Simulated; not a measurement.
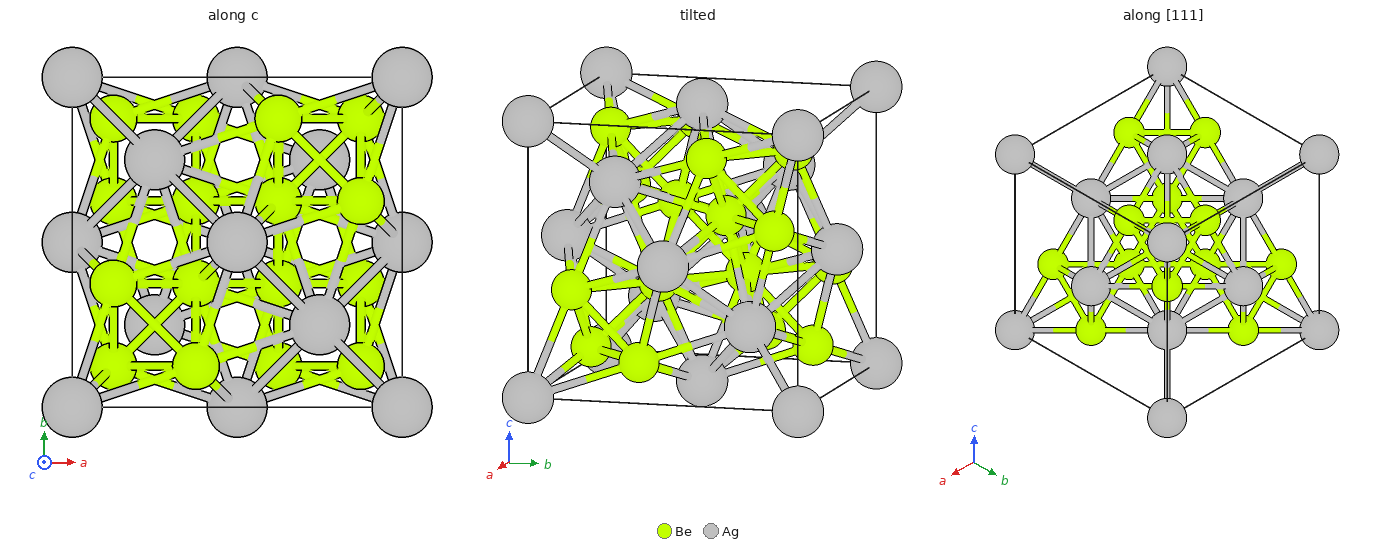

Shown here is a ball-and-stick view of the crystal, taken along the c axis, slightly off an axis and along [111]. The wireframe shows the conventional unit cell.

Cell dimensions are a = 6.408 Å, b = 6.408 Å, c = 6.408 Å, α = 90.00°, β = 90.00°, γ = 90.00°.

The composition is Be$_{2}$Ag.

To which lattice type does it belong?

Answer. Face-centred cubic.

Determine the space group.

Answer. Fd-3m (No. 227), with Be on 16d and Ag on 8a.

Which textbook structure type do you recognise?

Answer. Cubic Laves phase (C15, MgCu₂ type).

To which atoms is each Be bonded?

Answer. Each Be has six Be and six Ag (about 2.3 Å to Be, 2.7 Å to Ag).

What kind of network do the bonds form?

Answer. The bonds build a three-dimensional framework.

Provenance: a structure as deposited in the Crystallography Open Database. Earlier steps of the study may have refined or changed the cell and positions. It was the input of a calculation with the program.

At this level of theory the cell isn't at rest (stretched, at -4 GPa), so its distances can differ from those at equilibrium, the more so the softer the solid.

Run time: the PBEsol single point behind this (6 atoms in its input) took 2.5 min of wall time on one thread of Arm Neoverse V1. The command was `dft run input.yaml --threads 1 --pin off --max-ram 2560MiB --backend cpu --events-out ev --progress --plain --runs-dir out`. The host was shared with other jobs. The program was a development build.
